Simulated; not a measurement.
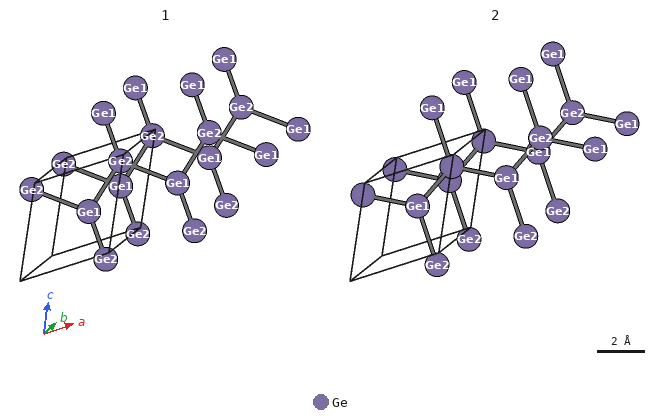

Two geometries of crystalline Ge (set up in P-1), drawn at one scale. One is the start of a relaxation, the other its converged end. A ball-and-stick model of the cell of the calculation, reduced to other axes, repeated 2 × 2 × 1 with one cell outlined, seen slightly off an axis. Lengths and directions refer to the drawn axes.

All numbers below come from DFT PBEsol, scalar-relativistic, plane waves, PAW. (plane-wave cutoff 420 eV; k-point mesh 10 × 10 × 10; occupations gaussian; smearing width 0.15 eV; no spin polarisation; atoms relaxed in a fixed cell; force threshold 0.01 eV/Å; at most 80 steps)

Which one is relaxed?

Structure 2 is the relaxed one. Case: all atoms moved at random, sigma 0.25 Å for each component, cell strained at random, sigma 0.06; relaxed back. Over 4 accepted moves (5 points after the start) the energy falls by 1.088 eV per cell of the calculation. Largest force component: 2.7 eV/Å at the start, 0.0004 eV/Å at the end. 1 step only repeated the SCF at the same geometry. The largest moves, 0.28 Å, are those of Ge1 and Ge2. Ge1 goes roughly along [0 −2 3]. The cell stays as it was. Near-neighbour distances that change, for instance: Ge1–Ge2 2.184 → 2.705 Å, Ge1–Ge2 (another image) 3.013 → 2.586 Å, Ge1–Ge2 (another image) 2.680 → 2.505 Å, Ge1–Ge2 (another image) 2.694 → 2.560 Å. Among the angles between lasting bonds that change: Ge2–Ge1–Ge2 127.0° → 112.2°, Ge2–Ge1–Ge2 123.3° → 110.7°, Ge2–Ge1–Ge2 96.0° → 104.1°. The space group, which depends on the tolerance, stays P-1 (No. 2). The run took 89 s on 1 thread of Oxide Virtual Turin-like Processor (Zen 5) (shared host), peak memory 0.69 GiB.
